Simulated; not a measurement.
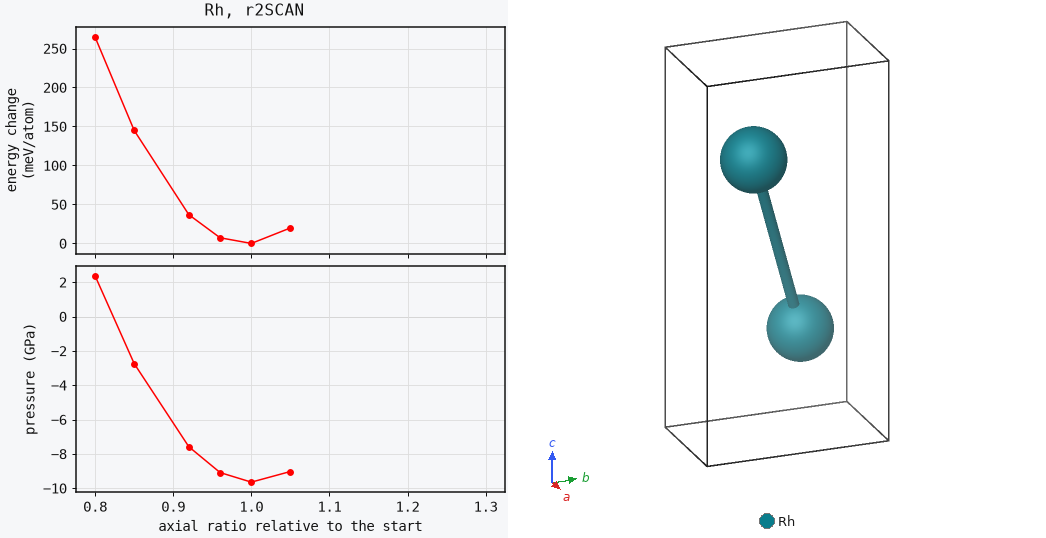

The figure shows the energy change and pressure against relative axial ratio for Rh, space group P6_3/mmc (No. 194). The cell is drawn beside the plot.

Starting cell:
```
CELL_PARAMETERS angstrom
2.73098 0.00000 0.00000
-1.36549 2.36510 0.00000
0.00000 0.00000 4.42849
ATOMIC_POSITIONS crystal
Rh 0.66667 0.33333 0.75000
Rh 0.33333 0.66667 0.25000
```

Method: deformation of a crystal at fixed volume, lengths along the axis scaled against those across it, fractional coordinates fixed, by plane-wave density functional theory with PAW datasets, free energies less that of the undisturbed cell, pressure positive in compression; scalar-relativistic. Level: r2SCAN, no spin polarisation.

wave cutoff 500 eV; k mesh 24×24×12; occupations Gaussian; smearing width 0.15 eV; k shift (0, 0, 0) (mesh steps); start as given; path axial; axis direction (0, 0, 1) (Cartesian unit vector).

The points at relative axial ratio 1.10, 1.20 and 1.30 are left out of the plot. What values does the calculation give there?

```tsv
axial ratio relative to the start	energy change (meV/atom)	pressure (GPa)
1.10	69	-7.1
1.20	254	0.6
1.30	538	12.6
```

Caveats: reference crystal is not relaxed; the atomic fractions, and in a volume scan the shape, are frozen while scaling, which makes layered, chain and framework solids too stiff.

Cost: 8 of the runs behind this (r2SCAN single point; inputs of 2 atoms) needed 22 to 32 s of wall time each (median 24 s), on one thread of Intel Xeon Platinum 8259CL (Skylake/Cascade Lake). Launch command: `dft run input.yaml --threads 1 --pin off --max-ram 2560MiB --backend cpu --events-out ev --progress --plain --runs-dir out`. The hosts were shared, so the times are rough. The program was a development build.
